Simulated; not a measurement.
This input was run:

```
crystal:
  lattice:
    - [4.348972, 0.0, 0.0]
    - [0.0, 4.348972, 0.0]
    - [0.0, 0.0, 6.060793]
  atoms:
    - { symbol: Ag, position: [0.5, 0.5, 0.0] }
    - { symbol: Sb, position: [0.0, 0.0, 0.5] }
    - { symbol: Te, position: [0.5, 0.5, 0.5] }
    - { symbol: Te, position: [0.0, 0.0, 0.0] }
kpoints:
  mp_grid: { grid: [8, 8, 6] }
  band_path:
    path:
      - [0.0, 0.0, 0.0]
      - [0.0, 0.5, 0.0]
      - [0.5, 0.5, 0.0]
      - [0.0, 0.0, 0.0]
      - [0.0, 0.0, 0.5]
      - [0.0, 0.5, 0.5]
      - [0.5, 0.5, 0.5]
      - [0.0, 0.0, 0.5]
      - [0.0, 0.5, 0.0]
    npoints: 8
scf:
  occupations: { method: fermi_dirac, width: 0.05 }
hamiltonian:
  xc: r2scan
  pseudopotentials: { kind: all_electron, datasets: crystal }
output:
  forces: true
  stress: true
  eigenvalues: true
  efg: { contact_densities: true }
```

Predict the main features of the band structure. The path is Γ–X–M–Γ–Z–R–A–Z–X.

A metal: bands cross the Fermi level along this path. The last band that the electron count would fill rises to 0.09 eV above the Fermi level between R and A, leaving holes there, and the next band dips to 0.23 eV below it at X, holding electrons: an overlap of 0.32 eV, small enough to call it a semimetal. At Z the nearest levels lie 0.11 eV below and 3.30 eV above the Fermi level.

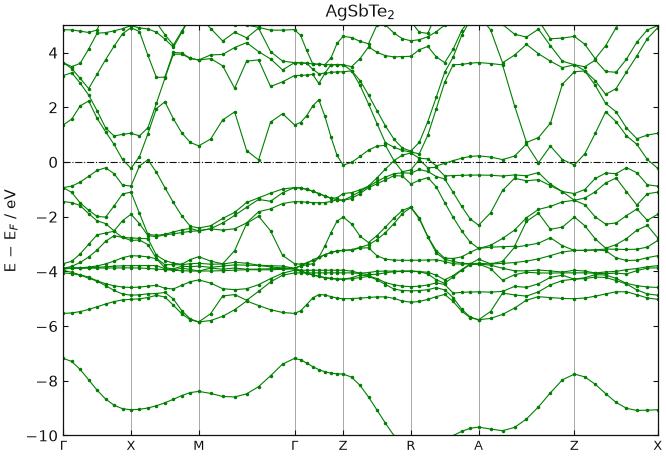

Band structure. Energies are counted from the Fermi level. The path runs straight from each named point to the next.

Figure made from data computed with an electronic-structure code.

Timing: the run behind this (4 atoms in its input) took 1.8 min of wall time on one thread (processor not recorded). The program was a development build.
